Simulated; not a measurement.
Geometry relaxation, with input and output: AlCu₃ (part 1 of 2)

- system: AlCu₃ (Pm-3m, 16 atoms in the cell)
- method: DFT PBEsol, scalar-relativistic, plane waves, PAW, no spin polarisation

The structure derives from a Materials Project entry. It belongs to a series of runs on one base structure; here: 0 of 4 Al sites taken by In, cell and atoms relaxed.

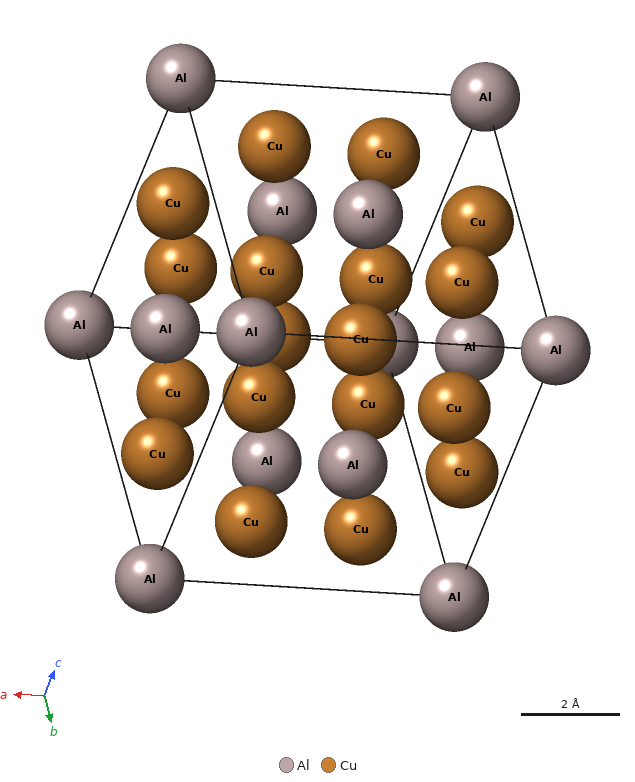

The input geometry (spheres-only view of the cell of the calculation, seen at an oblique angle).

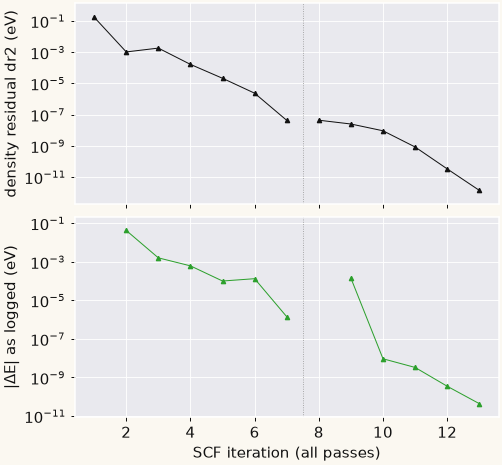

Convergence of the self-consistent field: density residual dr2 and size of the energy change against the SCF iteration. The dotted lines part the SCF passes of the relaxation: geometry steps, rejected trials and re-solves on a re-selected basis. The passes take 7 and 6 iterations.

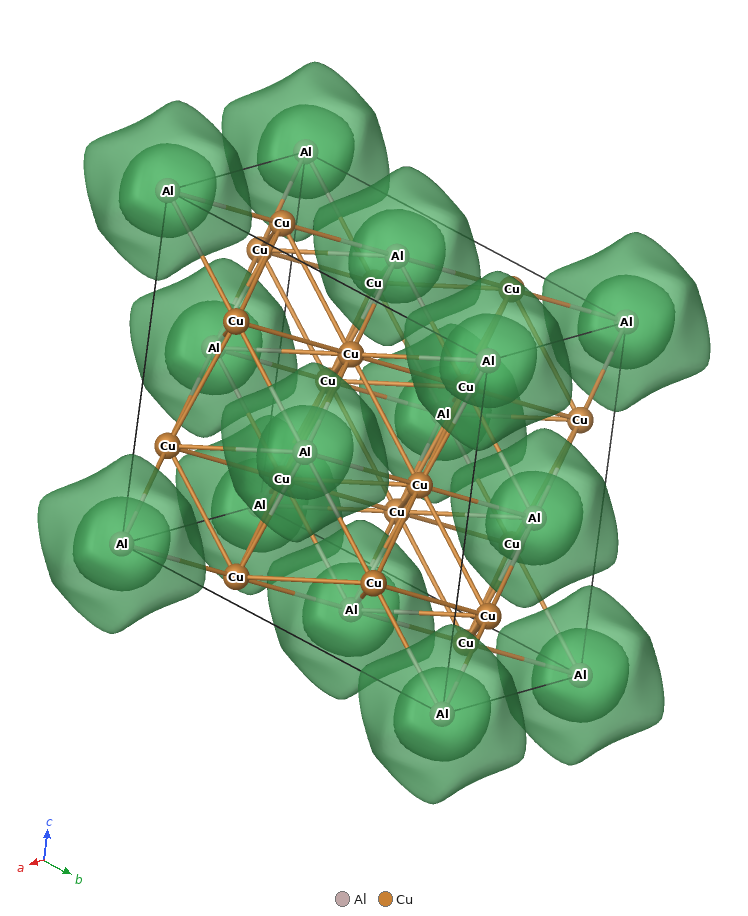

Isosurface of the electron localisation function at 0.4 (green), seen slightly off an axis. Only the valence region is drawn (cores and ρ < 0.01 e/Å³ removed). Sticks mark near contacts. The outline is the calculation cell. Profiles from the grid: Cu–Cu (2.57 Å): the ELF is about 0.25 at the midpoint; no shared electron pair. Al–Cu (2.57 Å): the ELF is about 0.40 at the midpoint (nearly free electrons, as in a simple metal). The plotted fields are those of the smooth pseudo-waves, so they aren't physical inside the PAW spheres.

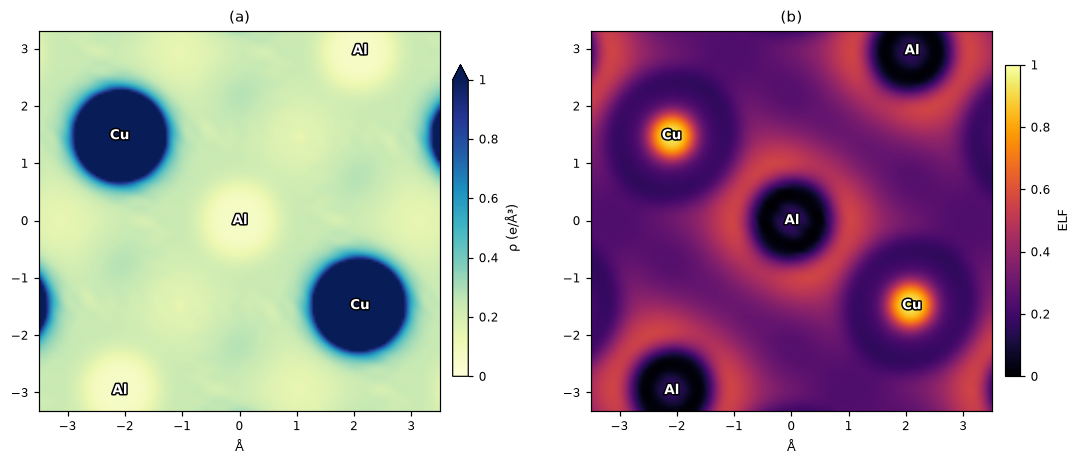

(a) valence charge density (pseudo); (b) ELF on the (010) plane of the calculation cell. The section cuts through Al and Cu sites. Al–Cu (2.57 Å): ρ is about 0.27 e/Å³ halfway; the ELF is about 0.40 at the midpoint (metallic bonding. Away from the nuclei the density in this plane falls to 0.14 e/Å³ at its lowest. The strong features right at Cu lie inside the PAW spheres (semicore, d or f shells) and say nothing about bonding.

The input and output of the run follow.

**Input**
```yaml
crystal:
  lattice:
    - [-3.631870392, 3.631870392, 3.631870392]
    - [3.631870392, -3.631870392, 3.631870392]
    - [3.631870392, 3.631870392, -3.631870392]
  atoms:
    - { symbol: Al, position: [0.5, 0.0, 0.5] }
    - { symbol: Al, position: [0.0, 0.5, 0.5] }
    - { symbol: Al, position: [0.0, 0.0, 0.0] }
    - { symbol: Al, position: [0.5, 0.5, 0.0] }
    - { symbol: Cu, position: [0.75, 0.75, 0.5] }
    - { symbol: Cu, position: [0.25, 0.25, 0.5] }
    - { symbol: Cu, position: [0.25, 0.75, 0.0] }
    - { symbol: Cu, position: [0.75, 0.25, 0.0] }
    - { symbol: Cu, position: [0.75, 0.5, 0.75] }
    - { symbol: Cu, position: [0.25, 0.0, 0.75] }
    - { symbol: Cu, position: [0.25, 0.5, 0.25] }
    - { symbol: Cu, position: [0.75, 0.0, 0.25] }
    - { symbol: Cu, position: [0.5, 0.25, 0.25] }
    - { symbol: Cu, position: [0.0, 0.75, 0.25] }
    - { symbol: Cu, position: [0.0, 0.25, 0.75] }
    - { symbol: Cu, position: [0.5, 0.75, 0.75] }
basis:
  ecutwfc: 420
kpoints:
  mp_grid: { grid: [8, 8, 8] }
hamiltonian:
  xc: pbesol
scf:
  occupations: { method: gaussian, width: 0.1 }
output:
  forces: true
  stress: true
  eigenvalues: true
  write_density: true
  write_potential: true
  elf: true
  volumetric_format: npy
relax:
  adjacent_minimum: "off"
  f_tol: 0.015
  max_steps: 60
  cell: { stress_tol: 0.15 }
```

Command:
```bash
dft run input.yaml --threads 2 --pin off --max-ram 5120MiB --backend cpu --events-out ev --progress --plain --runs-dir out
```

**Output**
```
Engine: dft, x86_64-unknown-linux-gnu
Pseudopotentials: kind: paw
Pseudopotential: Al, paw, valence charge 3, recommended cutoff 420 eV (normal), Al.paw
Pseudopotential: Cu, paw, valence charge 19, recommended cutoff 420 eV (normal), Cu.paw
Functional definition: PBEsol
  exchange = pbesol_x
  correlation = pbesol_c
Crystal: 16 atoms, lattice volume = 191.624 Å³
Basis set: ecut = 420 eV, 3781 PW (Γ), exchange–correlation on 90×90×90 points (8 copies of the dense FFT grid, shifted against one another)
Bands: 144, of which v1, the nominal top of the filled ones, is band 120 counted from 1 (119 counted from 0)
Symmetry: 192 space group operations
Space group: Pm-3m (ITA 221), of the structure as read, at distance tolerance 5.8e-5 Å
k-points: 29 of 512
Non-local potential: Al, projectors of the file, l = 0: 2, l = 1: 2, l = 2: 1
Non-local potential: Cu, projectors of the file, l = 0: 3, l = 1: 2, l = 2: 3, l = 3: 1
PAW form: soft (Blöchl's): semilocal exchange-correlation on the pseudo side does not see the compensation charge
PAW frozen core: Al, regenerated for the run's functional, and the local potential with it (the file was generated under x = pbe(κ = 0.804, μ = 0.2195149727645171), c = pbe(β = 0.06672455060314922))
PAW frozen core: Cu, regenerated for the run's functional, and the local potential with it (the file was generated under x = pbe(κ = 0.804, μ = 0.2195149727645171), c = pbe(β = 0.06672455060314922))
PAW one-centre angular grid: Al, 110 points (default); XC on 64 Gauss nodes
PAW one-centre angular grid: Cu, 590 points (default); XC on 64 Gauss nodes
Initial density: superposition of atomic densities (neutral atoms: chi_scale 0, normalization atom), corrected by the library's trained network
Initial wavefunctions: pseudopotential atomic-orbital guess
Functional: x = pbesol(κ = 0.804, μ = 0.12345679012345678), c = pbesol(β = 0.046)
SCF iter   1: F=—  HF=-81166.588008 eV  |F-HF|=—  |Δ(HF+E_count)|=         —  Δρ=1.36e-2  dr2=1.73e-1  ethr=1.77e-3  ⟨swp⟩=4.9  Hψ=14810  notcnv=0  defer=86
preconditioner: auto → Kerker (q_TF=auto, 2.833 Å⁻¹)  [metal: Δε(μ)=0.033 eV  Ē_g=8.834 eV  σ=0.100 eV  W_gap=0.18  n_scr=78 (ndim 8)  ℏωp=32.2 eV  f_vac=0.000  D(μ)=4.59/eV (n_scr^D=18)]
SCF iter   2: F=—  HF=-81166.546208 eV  |F-HF|=—  |Δ(HF+E_count)|=   4.18e-2  Δρ=9.53e-4  dr2=1.03e-3  ethr=7.23e-5  ⟨swp⟩=2.0  Hψ=6910  notcnv=0  defer=436
SCF iter   3: F=—  HF=-81166.544622 eV  |F-HF|=—  |Δ(HF+E_count)|=   1.59e-3  Δρ=1.34e-3  dr2=1.81e-3  ethr=4.29e-7  ⟨swp⟩=2.0  Hψ=7204  notcnv=0  defer=436
SCF iter   4: F=—  HF=-81166.544011 eV  |F-HF|=—  |Δ(HF+E_count)|=   6.11e-4  Δρ=3.70e-4  dr2=1.64e-4  ethr=4.29e-7  ⟨swp⟩=2.0  Hψ=5428  notcnv=0  defer=436
SCF iter   5: F=—  HF=-81166.543911 eV  |F-HF|=—  |Δ(HF+E_count)|=   1.00e-4  Δρ=9.09e-5  dr2=2.11e-5  ethr=6.85e-8  ⟨swp⟩=2.0  Hψ=5742  notcnv=0  defer=436
SCF iter   6: F=—  HF=-81166.544042 eV  |F-HF|=—  |Δ(HF+E_count)|=   1.32e-4  Δρ=2.80e-5  dr2=2.34e-6  ethr=8.80e-9  ⟨swp⟩=2.0  Hψ=5773  notcnv=0  defer=436
SCF iter   7: F=-81166.544041 eV  HF=-81166.544041 eV  |F-HF|=4.35e-8  |Δ(HF+E_count)|=   1.41e-6  Δρ=3.82e-6  dr2=4.27e-8  ethr=4.17e-11  ⟨swp⟩=11.1  Hψ=31129  notcnv=0
SCF 1 converged in 7 iterations: F = -81166.544041 eV  dr2 = 4.27e-8
  greatest PAW one-centre occupation: 1.000 electrons in one spin orbital (limit 2), on the Cu atom at site 15 (counted from 0), in its partial waves of l = 0
relax step   1: F+E_penalty+E_count = -81166.54404100 eV  Δ(F+E_penalty+E_count) = +0.000e0 eV  max|allowed force component| = 1.472e-28 eV/Å  Δτ_max = 0.0000 Å  P = -0.040 GPa  Ω = 191.624 Å³  (7 SCF iters, dr2 threshold 1.00e-7 eV, accepted)
Initial density: handed on by an earlier stage of this run
Initial wavefunctions: pseudopotential atomic-orbital guess (no wavefunctions were taken with the density)
iter 1 solved again at ethr=1.90e-8 eV; its pass at ethr=3.10e-3 eV (dr2=4.56e-5 eV) is discarded
SCF iter   1: F=—  HF=-81166.543900 eV  |F-HF|=—  |Δ(HF+E_count)|=         —  Δρ=3.85e-6  dr2=4.36e-8  ethr=1.90e-8  ⟨swp⟩=3.2  Hψ=26678  notcnv=0
preconditioner: auto → Kerker (q_TF=auto, 2.833 Å⁻¹)  [metal: Δε(μ)=0.024 eV  Ē_g=8.888 eV  σ=0.100 eV  W_gap=0.14  n_scr=78 (ndim 8)  ℏωp=32.2 eV  f_vac=0.001  D(μ)=4.81/eV (n_scr^D=42)]
SCF iter   2: F=—  HF=-81166.544041 eV  |F-HF|=—  |Δ(HF+E_count)|=   1.41e-4  Δρ=3.31e-6  dr2=2.49e-8  ethr=1.82e-11  ⟨swp⟩=2.8  Hψ=7832  notcnv=0
SCF iter   3: F=—  HF=-81166.544041 eV  |F-HF|=—  |Δ(HF+E_count)|=   9.27e-9  Δρ=2.32e-6  dr2=9.16e-9  ethr=1.04e-11  ⟨swp⟩=2.0  Hψ=6178  notcnv=0
iter 4 did not close the SCF: its close was put off for the readings that it lacked (scf_convergence_deferred on its scf_iter line)
SCF iter   4: F=-81166.544041 eV  HF=-81166.544041 eV  |F-HF|=5.97e-10  |Δ(HF+E_count)|=   3.30e-9  Δρ=5.54e-7  dr2=8.40e-10  ethr=3.82e-12  ⟨swp⟩=2.0  Hψ=6154  notcnv=0
iter 5 did not close the SCF: its close was put off for the readings that it lacked (scf_convergence_deferred on its scf_iter line)
SCF iter   5: F=-81166.544041 eV  HF=-81166.544041 eV  |F-HF|=2.91e-11  |Δ(HF+E_count)|=  3.49e-10  Δρ=1.36e-7  dr2=3.32e-11  ethr=1.00e-12  ⟨swp⟩=2.0  Hψ=5551  notcnv=0
SCF iter   6: F=-81166.544041 eV  HF=-81166.544041 eV  |F-HF|=1.46e-11  |Δ(HF+E_count)|=  4.37e-11  Δρ=2.54e-8  dr2=1.40e-12  ethr=1.00e-12  ⟨swp⟩=4.3  Hψ=18346  notcnv=0
SCF 2 converged in 6 iterations: F = -81166.544041 eV  dr2 = 1.40e-12
relax step   2: F+E_penalty+E_count = -81166.54404102 eV  Δ(F+E_penalty+E_count) = -1.713e-8 eV  max|allowed force component| = 1.568e-28 eV/Å  Δτ_max = 0.0000 Å  P = -0.040 GPa  Ω = 191.624 Å³  stress off target by 4.00e-2 GPa  SCF on the basis re-selected at this cell (its energy is not comparable with the rows above)  (6 SCF iters)
basis re-selected at this cell: Δ(F+E_penalty+E_count) = -1.713e-8 eV, ΔP = -0.000 GPa vs the last step (what re-selecting the basis moved, of the pressure what is left beyond the Pulay correction that the steps carried, after the strain that the cell walked since its last selection, with what the two solves' SCF thresholds leave and, on support functions, any second-order correction that the steps lacked; it is no measure of the basis error at this ecutwfc). This SCF's stress stands 4.00e-2 GPa from its target on what of the cell is left free (relax.cell.stress_tol is 1.50e-1 GPa) and its largest allowed force component is 1.57e-28 eV/Å (relax.f_tol is 1.50e-2 eV/Å): within both
SCF converged after 6 iterations
Free energy (F): -81166.544041 eV
Harris-Foulkes:  -81166.544041 eV  (|F-HF|=1.46e-11)
Internal energy: -81166.520015 eV  (E = F + TS)
E sigma→0 (E₀):  -81166.532028 eV
Entropy (-TS):   -0.024026 eV (-1.502 meV/atom)
Fermi energy:    15.385077 eV
--- Per-component energies (eV) ---
  E_band       = -4611.055512
  E_kinetic    = 3705.776727
  E_local      = -55627.966943  (includes V_loc(G=0)·N_el)
  E_nonlocal   = 4719.026835
  E_hartree    = 24742.140582
  E_xc         = -1236.758049
  E_vxc        = -1515.651044  (∫ρ·V_xc dr)
  E_paw        = -21317.909995  (= ΣΔE_a)
  E_vpaw       = -5376.525099  (= ΣTr[D̂ρ^β])
  E_aug_tail   = 0.002851  (compensation charges beyond the density's cutoff)
  E_ewald      = -36153.383005
  E_core_change = 2.550982  (= ΣΔE_core)
  E_smearing   = -0.024026  (= −TS)
  E_closure    = 0.000000  (closes the sum)
  Σ components = -81166.544041   (vs F -81166.544041, Δ=0.00e0)
--- Forces (eV/Å), atoms counted from 1 ---
  atom   1  Al     0.00000000    -0.00000000    -0.00000000
  atom   2  Al     0.00000000    -0.00000000    -0.00000000
  atom   3  Al     0.00000000     0.00000000     0.00000000
  atom   4  Al     0.00000000    -0.00000000    -0.00000000
  atom   5  Cu     0.00000000    -0.00000000    -0.00000000
  atom   6  Cu     0.00000000    -0.00000000    -0.00000000
  atom   7  Cu     0.00000000    -0.00000000     0.00000000
  atom   8  Cu     0.00000000    -0.00000000     0.00000000
  atom   9  Cu     0.00000000    -0.00000000     0.00000000
  atom  10  Cu     0.00000000    -0.00000000     0.00000000
  atom  11  Cu     0.00000000    -0.00000000    -0.00000000
  atom  12  Cu     0.00000000     0.00000000     0.00000000
  atom  13  Cu     0.00000000    -0.00000000     0.00000000
  atom  14  Cu     0.00000000    -0.00000000    -0.00000000
  atom  15  Cu     0.00000000    -0.00000000     0.00000000
  atom  16  Cu     0.00000000    -0.00000000     0.00000000
  max |Σ_I F_I| component: 2.51e-27 eV/Å
--- Stress (GPa, compression-positive) ---
       -0.040002      -0.000000       0.000000
        0.000000      -0.040002       0.000000
       -0.000000      -0.000000      -0.040002
  P = ⅓ Tr σ = -0.0400 GPa (-0.400 kbar)
--- Band table (eV; the first three rows and the last of 29) ---
```

Time and hardware: the PBEsol cell relaxation behind this (16 atoms in its input) took 1.9 min (wall time) on 2 threads of Intel Xeon at 2.5 GHz (Skylake/Cascade Lake), with a peak memory of 1 GiB. The host was shared, so the time is rough. The program was a development build.
